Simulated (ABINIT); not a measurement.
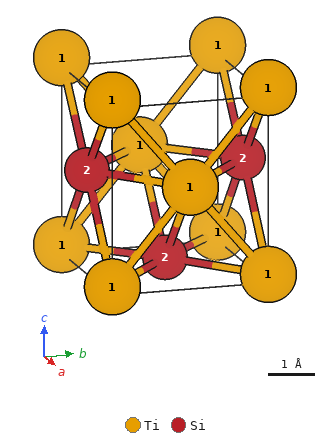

*The input geometry (ball-and-stick view of the cell 2 times as large as that of the calculation, set on its symmetry axes, seen slightly off an axis; atoms are numbered from 1 in the order of the input). An atom can appear more than once, as a periodic image.*

Single-point calculation of TiSi

System: TiSi (Amm2, 2 atoms in the cell).
Method: Kohn-Sham DFT of a periodic cell, PBE, PseudoDojo NC SR PBE v0.4.1 standard, no spin polarisation (ABINIT 10.8.3).

The structure derives from a Materials Project entry.

## Input
```
# Pseudopotentials
pp_dirpath "./"
pseudos "Ti.upf, Si.upf"

# Structure
acell 3.798949 2.8002737365 2.8002737365 Angstrom
rprim
     1.0000000000     0.0000000000     0.0000000000
     0.0000000000     0.6451858533     0.7640256637
     0.0000000000    -0.6451858533     0.7640256637
ntypat 2
znucl 22 14
natom 2
typat 1 2
xred
     0.0000000000     0.0448360000     0.0448360000
     0.5000000000     0.5566640000     0.5566640000
chkprim 0
chksymtnons 0
tolsym 1.0e-6

# Plane-wave basis
ecut 42.0

# k points
kptopt 1
ngkpt 7 10 10
nshiftk 1
shiftk 0.0 0.0 0.0

# Exchange and correlation
ixc 11

# Bands and occupations
nband 12
occopt 3
tsmear 0.00183747

# SCF cycle
nstep 100
tolvrs 1.0e-10

# Output
iomode 3
prtwf 0
prtden 0
prteig 0
prtebands 0
enunit 2
```

Command:
```bash
abinit run.abi > log 2>&1
```

## The program's output
```
.Version 10.8.3 of ABINIT
 Symmetries : space group Am m 2 (# 38); Bravais oC (1-face-center ortho.)
================================================================================
 Values of the parameters that define the memory need of the present run
     intxc =       0    ionmov =       0      iscf =       7    lmnmax =       6
     lnmax =       6     mgfft =      45  mpssoang =       3    mqgrid =    3001
     natom =       2  nloc_mem =       1    nspden =       1   nspinor =       1
    nsppol =       1      nsym =       4    n1xccc =    2501    ntypat =       2
    occopt =       3   xclevel =       2
       mpw =        2593          nfft =       46080          nkpt =         124
================================================================================
================================================================================

--------------------------------------------------------------------------------
------------- Echo of variables that govern the present computation ------------
--------------------------------------------------------------------------------
 -outvars: echo values of preprocessed input variables --------
            acell      7.1789731763E+00  5.2917504396E+00  5.2917504396E+00 Bohr
              amu      4.78800000E+01  2.80855000E+01
          chkprim           0
      chksymtnons           0
             ecut      4.20000000E+01 Hartree
           enunit           2
                       outvar_i_n : Printing only first  50 k-points.
              ixc          11
                       outvar_i_n : Printing only first  50 k-points.
         kptrlatt        7    0    0      0   10    0      0    0   10
          kptrlen      5.02528122E+01
            natom           2
            nband          12
            ngfft          45      32      32
             nkpt         124
            nstep         100
             nsym           4
           ntypat           2
                       prtocc : prtvol=0, do not print more k-points.
           occopt           3
           prtden           0
        prtebands           0
           prteig           0
            prtwf           0
            rprim      1.0000000000E+00  0.0000000000E+00  0.0000000000E+00
                       0.0000000000E+00  6.4518585330E-01  7.6402566370E-01
                       0.0000000000E+00 -6.4518585330E-01  7.6402566370E-01
          spgroup          38
           tolsym      1.00000000E-06
           tolvrs      1.00000000E-10
           tsmear      1.83747000E-03 Hartree
            typat      1  2
                       outvars : Printing only first  50 k-points.
           xangst      0.0000000000E+00 -5.0671155238E-18  1.9185154024E-01
                       1.8994745000E+00  3.4913000401E-17  2.3819441028E+00
            xcart      0.0000000000E+00 -9.5754605884E-18  3.6254686788E-01
                       3.5894865881E+00  6.5976008991E-17  4.5012220016E+00
             xred      0.0000000000E+00  4.4836000000E-02  4.4836000000E-02
                       5.0000000000E-01  5.5666400000E-01  5.5666400000E-01
            znucl       22.00000   14.00000

================================================================================

 chkinp: Checking input parameters for consistency.

================================================================================
== DATASET  1 ==================================================================

--- !DatasetInfo
iteration_state: {dtset: 1, }
dimensions: {natom: 2, nkpt: 124, mband: 12, nsppol: 1, nspinor: 1, nspden: 1, mpw: 2593, }
cutoff_energies: {ecut:  42.0, pawecutdg:  -1.0, }
electrons: {nelect:   1.60000000E+01, charge:   0.00000000E+00, occopt:   3.00000000E+00, tsmear:   1.83747000E-03, }
meta: {optdriver: 0, ionmov: 0, optcell: 0, iscf: 7, paral_kgb: 0, }
...

 Exchange-correlation functional for the present dataset will be:
  GGA: Perdew-Burke-Ernzerhof functional - ixc=11
  J.P.Perdew, K.Burke, M.Ernzerhof, PRL 77, 3865 (1996)

 Real(R)+Recip(G) space primitive vectors, cartesian coordinates (Bohr,Bohr^-1):
 R(1)=  7.1789732  0.0000000  0.0000000  G(1)=  0.1392957  0.0000000  0.0000000
 R(2)=  0.0000000  3.4141625  4.0430331  G(2)=  0.0000000  0.1464488  0.1236695
 R(3)=  0.0000000 -3.4141625  4.0430331  G(3)=  0.0000000 -0.1464488  0.1236695
 Unit cell volume ucvol=  1.9819095E+02 bohr^3
 Angles (23,13,12)=  8.03592231E+01  9.00000000E+01  9.00000000E+01 degrees

 getcut: wavevector=  0.0000  0.0000  0.0000  ngfft=  45  32  32
         ecut(hartree)=     42.000   => boxcut(ratio)=   2.07324

--- Pseudopotential description ------------------------------------------------
- pspini: atom type   1  psp file is ./Ti.upf
12 -101130 2 -1 1586                          pspcod,pspxc,lmax,lloc,mmax
     nproj     2     2     2

- pspini: atom type   2  psp file is ./Si.upf
12 -101130 2 -1 1510                          pspcod,pspxc,lmax,lloc,mmax
     nproj     2     2     2

   3.84394578E+02                                ecore*ucvol(ha*bohr**3)
--------------------------------------------------------------------------------

================================================================================

--- !BeginCycle
iteration_state: {dtset: 1, }
solver: {iscf: 7, nstep: 100, nline: 4, wfoptalg: 0, }
tolerances: {tolvrs: 1.00E-10, }
...

     iter   Etot(hartree)      deltaE(h)  residm     vres2
 ETOT  1  -63.549216091650    -6.355E+01 1.624E-01 6.883E+01
 ETOT  2  -63.534020823868     1.520E-02 1.075E-01 5.519E+02
 ETOT  3  -63.621400202396    -8.738E-02 1.783E-02 2.852E+01
 ETOT  4  -63.625992775251    -4.593E-03 8.198E-03 1.422E-01
 ETOT  5  -63.626029193732    -3.642E-05 8.844E-03 9.989E-03
 ETOT  6  -63.626031476448    -2.283E-06 6.224E-03 1.613E-03
 ETOT  7  -63.626031808832    -3.324E-07 4.423E-03 4.974E-05
 ETOT  8  -63.626031830541    -2.171E-08 5.239E-03 3.586E-06
 ETOT  9  -63.626031833664    -3.123E-09 1.898E-03 1.032E-07
 ETOT 10  -63.626031834213    -5.482E-10 2.881E-03 8.366E-09
 ETOT 11  -63.626031834334    -1.216E-10 1.303E-03 7.996E-11

 At SCF step   11       vres2   =  8.00E-11 < tolvrs=  1.00E-10 =>converged.

 Cartesian components of stress tensor (hartree/bohr^3)
  sigma(1 1)= -1.67869907E-05  sigma(3 2)=  0.00000000E+00
  sigma(2 2)= -6.49033428E-06  sigma(3 1)=  0.00000000E+00
  sigma(3 3)=  3.95279585E-05  sigma(2 1)=  0.00000000E+00

--- !ResultsGS
iteration_state: {dtset: 1, }
comment   : Summary of ground state results
lattice_vectors:
- [  7.1789732,   0.0000000,   0.0000000, ]
- [  0.0000000,   3.4141625,   4.0430331, ]
- [  0.0000000,  -3.4141625,   4.0430331, ]
lattice_lengths: [   7.17897,    5.29175,    5.29175, ]
lattice_angles: [ 80.359,  90.000,  90.000, ] # degrees, (23, 13, 12)
lattice_volume:   1.9819095E+02
convergence: {deltae: -1.216E-10, res2:  7.996E-11, residm:  1.303E-03, diffor: null, }
etotal    :  -6.36260318E+01
entropy   :   0.00000000E+00
fermie    :   3.66484090E-01
cartesian_stress_tensor: # hartree/bohr^3
- [ -1.67869907E-05,   0.00000000E+00,   0.00000000E+00, ]
- [  0.00000000E+00,  -6.49033428E-06,   0.00000000E+00, ]
- [  0.00000000E+00,   0.00000000E+00,   3.95279585E-05, ]
pressure_GPa:  -1.5937E-01
xred      :
- [  0.0000E+00,   4.4836E-02,   4.4836E-02, Ti]
- [  5.0000E-01,   5.5666E-01,   5.5666E-01, Si]
cartesian_forces: # hartree/bohr
- [ -0.00000000E+00,   1.83231036E-20,   8.73277551E-04, ]
- [ -0.00000000E+00,  -1.83231036E-20,  -8.73277551E-04, ]
force_length_stats: {min:   8.73277551E-04, max:   8.73277551E-04, mean:   8.73277551E-04, }
...

 Integrated electronic density in atomic spheres:
 ------------------------------------------------
 Atom  Sphere_radius  Integrated_density
    1        2.00000          9.58977284
    2        2.00000          1.74039975
================================================================================

 ----iterations are completed or convergence reached----

 Mean square residual over all n,k,spin=   59.402E-07; max=  13.030E-04
 reduced coordinates (array xred) for    2 atoms
       0.000000000000      0.044836000000      0.044836000000
       0.500000000000      0.556664000000      0.556664000000
 rms dE/dt=  2.8828E-03; max dE/dt=  3.5310E-03; dE/dt below (all hartree)
    1       0.000000000000     -0.003530360892     -0.003530360892
    2       0.000000000000      0.003531019269      0.003531019269

 cartesian coordinates (angstrom) at end:
    1      0.00000000000000    -0.00000000000000     0.19185154023837
    2      1.89947450000000     0.00000000000000     2.38194410284715

 cartesian forces (hartree/bohr) at end:
    1     -0.00000000000000     0.00000000000000     0.00087327755101
    2     -0.00000000000000    -0.00000000000000    -0.00087327755101
 frms,max,avg= 5.0418703E-04 8.7327755E-04   0.000E+00  0.000E+00 -8.142E-08 h/b

 cartesian forces (eV/Angstrom) at end:
    1     -0.00000000000000     0.00000000000000     0.04490573718396
    2     -0.00000000000000    -0.00000000000000    -0.04490573718396
 frms,max,avg= 2.5926339E-02 4.4905737E-02   0.000E+00  0.000E+00 -4.187E-06 e/A
 length scales=  7.178973176291  5.291750439557  5.291750439557 bohr
              =  3.798949000000  2.800273736500  2.800273736500 angstroms
 Fermi (or HOMO) energy (hartree) =   0.36648   Average Vxc (hartree)=  -0.42930
 Eigenvalues (hartree) for nkpt= 124  k points:
 kpt#   1, nband= 12, wtk=  0.00143, kpt=  0.0000  0.0000  0.0000 (reduced coord)
  -1.71571   -0.84896   -0.83430   -0.83027   -0.06112    0.28098    0.30853    0.32854
   0.42776    0.45444    0.47166    0.55624
      occupation numbers for kpt#   1
   2.00000    2.00000    2.00000    2.00000    2.00000    2.00000    2.00000    2.00000
   0.00000    0.00000    0.00000    0.00000
 prteigrs : prtvol=0 or 1, do not print more k-points.

 Fermi (or HOMO) energy (eV) =   9.97254   Average Vxc (eV)= -11.68179
 Eigenvalues (   eV  ) for nkpt= 124  k points:
 kpt#   1, nband= 12, wtk=  0.00143, kpt=  0.0000  0.0000  0.0000 (reduced coord)
 -46.68682  -23.10131  -22.70246  -22.59270   -1.66319    7.64583    8.39558    8.94003
  11.63987   12.36588   12.83442   15.13599
 prteigrs : prtvol=0 or 1, do not print more k-points.

--- !EnergyTerms
iteration_state     : {dtset: 1, }
comment             : Components of total free energy in Hartree
kinetic             :  2.52302125249244E+01
hartree             :  1.49934114546622E+01
xc                  : -1.03582540280366E+01
Ewald energy        : -4.49942790673852E+01
psp_core            :  1.93951630542177E+00
local_psp           : -5.15282121341890E+01
non_local_psp       :  1.09188986396676E+00
internal            : -6.36257150806357E+01
'-kT*entropy'       : -3.16753698469590E-04
total_energy        : -6.36260318343341E+01
total_energy_eV     : -1.73135252754315E+03
band_energy         : -6.69753398549967E+00
...

 Cartesian components of stress tensor (hartree/bohr^3)
  sigma(1 1)= -1.67869907E-05  sigma(3 2)=  0.00000000E+00
  sigma(2 2)= -6.49033428E-06  sigma(3 1)=  0.00000000E+00
  sigma(3 3)=  3.95279585E-05  sigma(2 1)=  0.00000000E+00

-Cartesian components of stress tensor (GPa)         [Pressure= -1.5937E-01 GPa]
- sigma(1 1)= -4.93890317E-01  sigma(3 2)=  0.00000000E+00
- sigma(2 2)= -1.90952227E-01  sigma(3 1)=  0.00000000E+00
- sigma(3 3)=  1.16295269E+00  sigma(2 1)=  0.00000000E+00

== END DATASET(S) ==============================================================
================================================================================

 -outvars: echo values of variables after computation  --------
            acell      7.1789731763E+00  5.2917504396E+00  5.2917504396E+00 Bohr
           etotal     -6.3626031834E+01
            fcart     -0.0000000000E+00  1.8323103562E-20  8.7327755101E-04
                      -0.0000000000E+00 -1.8323103562E-20 -8.7327755101E-04
            rprim      1.0000000000E+00  0.0000000000E+00  0.0000000000E+00
                       0.0000000000E+00  6.4518585330E-01  7.6402566370E-01
                       0.0000000000E+00 -6.4518585330E-01  7.6402566370E-01
           strten     -1.6786990654E-05 -6.4903342815E-06  3.9527958516E-05
                       0.0000000000E+00  0.0000000000E+00  0.0000000000E+00
           xangst      0.0000000000E+00 -5.0671155238E-18  1.9185154024E-01
                       1.8994745000E+00  3.4913000401E-17  2.3819441028E+00
             xred      0.0000000000E+00  4.4836000000E-02  4.4836000000E-02
                       5.0000000000E-01  5.5666400000E-01  5.5666400000E-01
 Calculation completed.
```

## Key numbers

```tsv
quantity	value
outcome	converged
space group (tolerance 0.01 Å)	Amm2 (38)
electrons treated	16
free energy	−1731.3525 eV
Fermi energy	9.973 eV
gap on the k-point mesh	none (metallic)
pressure	−0.16 GPa
largest force (length of the vector)	0.045 eV/Å
hardware	1 thread of Arm Neoverse V1, 24 GiB of memory available, shared host
wall time	2 min
peak memory	0.12 GiB
```
